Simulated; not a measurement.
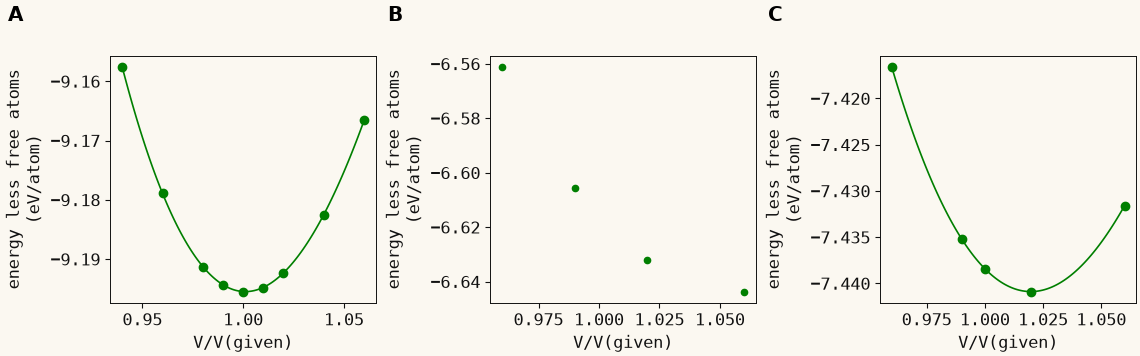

Each panel shows the energy less free atoms against V/V(given) for one of these solids: AlN, P6_3mc (No. 186), 10.4 Å³/atom; HfC, Fm-3m (No. 225), 12.6 Å³/atom; MoSe₂, R3m (No. 160), 20.2 Å³/atom.

Method: periodic Kohn-Sham DFT of a crystal at fixed atoms, scaled to the stated factor times the given cell; pressure positive in compression, energy less spherical unpolarised free atoms. Level: PBE.

Q: Which panel belongs to which solid?

A: A is HfC (energy less free atoms from −9.1955 eV/atom to −9.1576 eV/atom, V0 12.58 Å³/atom, B0 234 GPa); B is MoSe₂ (energy less free atoms from −6.6437 eV/atom to −6.5612 eV/atom); C is AlN (energy less free atoms from −7.4409 eV/atom to −7.4166 eV/atom, V0 10.64 Å³/atom, B0 192 GPa).

For AlN, limits of the calculation: the atomic fractions, and in a volume scan the shape, are frozen while scaling, which makes layered, chain and framework solids too stiff.

For HfC, limits of the calculation: no spin-orbit coupling on heavy atoms.

For MoSe₂, limits of the calculation: the volumes run don't bracket the minimum of the energy, so any equilibrium value is extrapolated; the atomic fractions, and in a volume scan the shape, are frozen while scaling, which makes layered, chain and framework solids too stiff.

Timing: 18 timed runs behind this (inputs of 2 to 4 atoms) took 30 s to 6.8 min of wall time each (median 46 s), on one thread of Arm Neoverse V1 or Intel Xeon Platinum 8259CL (Skylake/Cascade Lake). Launch command of the longest: `dft run input.yaml --threads 1 --pin off --max-ram 4096MiB --backend cpu --events-out ev --progress --plain --runs-dir out`. The hosts were shared, and the program was a development build.
